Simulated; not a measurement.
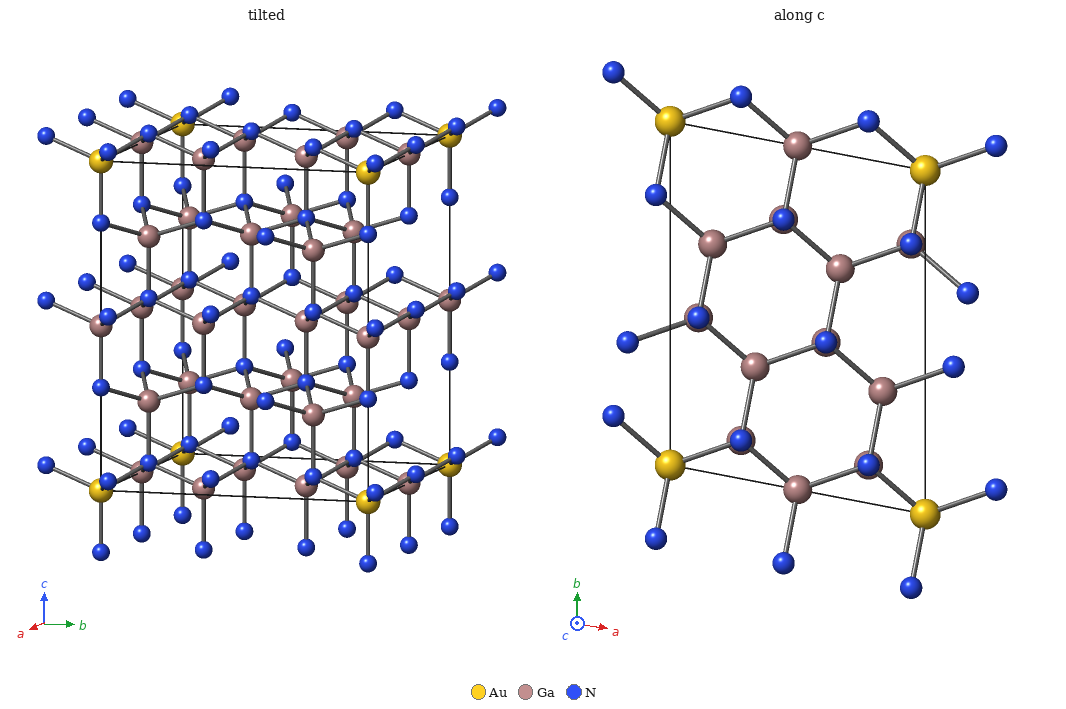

A ball-and-stick rendering, viewed slightly off an axis and along the c axis. One cell (the run's own, in a reduced setting) is framed, with atoms on its boundary repeated. Some atoms of the next cells are drawn as well.

The bonds drawn are Au–N up to 2.69 Å, Ga–N up to 2.44 Å (cut-off distances).

The composition is Ga23AuN24.

### Which atoms are bonded to Ga?

Each Ga has four N in a tetrahedral arrangement.

### To which atoms is each Au bonded?

Each Au has four N in a tetrahedral arrangement.

### Is the bonded network molecular, chain-like, layered or three-dimensional?

The bonds build a three-dimensional framework.

Starting structure: a structure as deposited in the Crystallography Open Database, repeated into a supercell with a point defect put in. Earlier steps of the study may have refined or changed the cell and positions. The program was used for an electronic-structure calculation on it.

At this level of theory the cell isn't at rest (compressed, at 11 GPa and force components up to 4.5 eV/Å), so its distances can differ from those at equilibrium, the more so the softer the solid.

Timing: a run of the calculation behind this (48 atoms in its input) took 2.1 min on 4 threads of Arm Neoverse V1, with a peak memory of 3.7 GiB. Command: `dft run input.yaml --threads 4 --pin off --max-ram 8192MiB --backend cpu --events-out ev --progress --plain --runs-dir out`. The host was shared, and the program was a development build.
